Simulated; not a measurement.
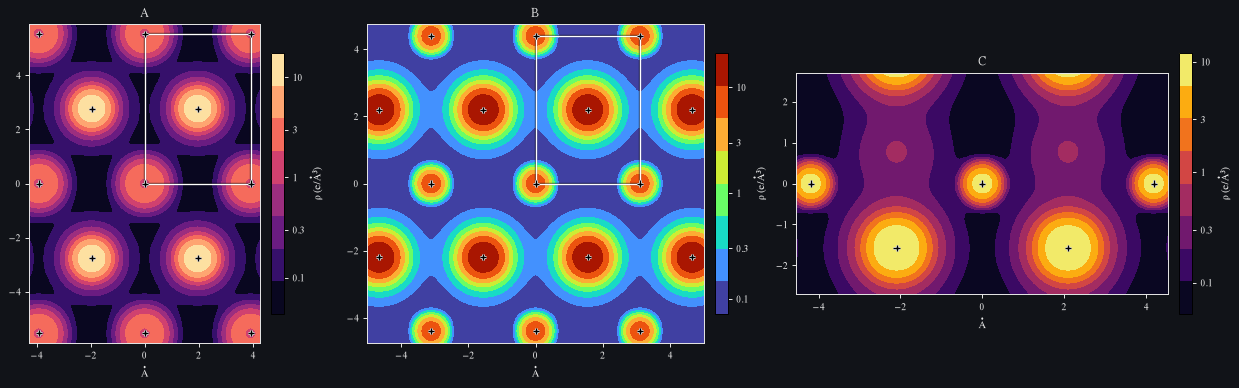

The valence pseudo-density of 3 systems, each on a plane through atoms (crosses mark nuclei in the plane).

Method: DFT, PBEsol, PAW with the program's default frozen-core files, scalar-relativistic; relaxation of cell and atoms.

System 1: LiPt, the (110) plane of the conventional cell. Space group P-6m2; computed without spin polarisation.

System 2: SrHg, the (110) plane of the conventional cell. Space group Pm-3m.

System 3: LiAg, the (101) plane of the conventional cell. Space group Pm-3m.

```
Li Ag
1.0
     3.10734    0.00000    0.00000
     0.00000    3.10734    0.00000
     0.00000    0.00000    3.10734
Li Ag
1 1
Direct
  0.00000 0.00000 0.00000
  0.50000 0.50000 0.50000
```

**Which map belongs to which system?**

Panel A is system 2, SrHg: the plane holds Sr and Hg. Sr–Hg (3.40 Å): ρ at the midpoint is about 0.11 e/Å³. Panel B is system 3, LiAg: the plane holds Li and Ag. Li–Ag (2.69 Å): the density is about 0.19 e/Å³ at the midpoint. Panel C is system 1, LiPt: the plane holds Li and Pt. Li–Pt (2.62 Å): ρ is about 0.29 e/Å³ halfway.

Run times: 3 timed runs behind this (PBEsol relaxation; inputs of 2 atoms) took 8.2 to 51 s of wall time each, on one thread of various Arm Neoverse processors. The hosts were shared, so the times are rough. The program was a development build.
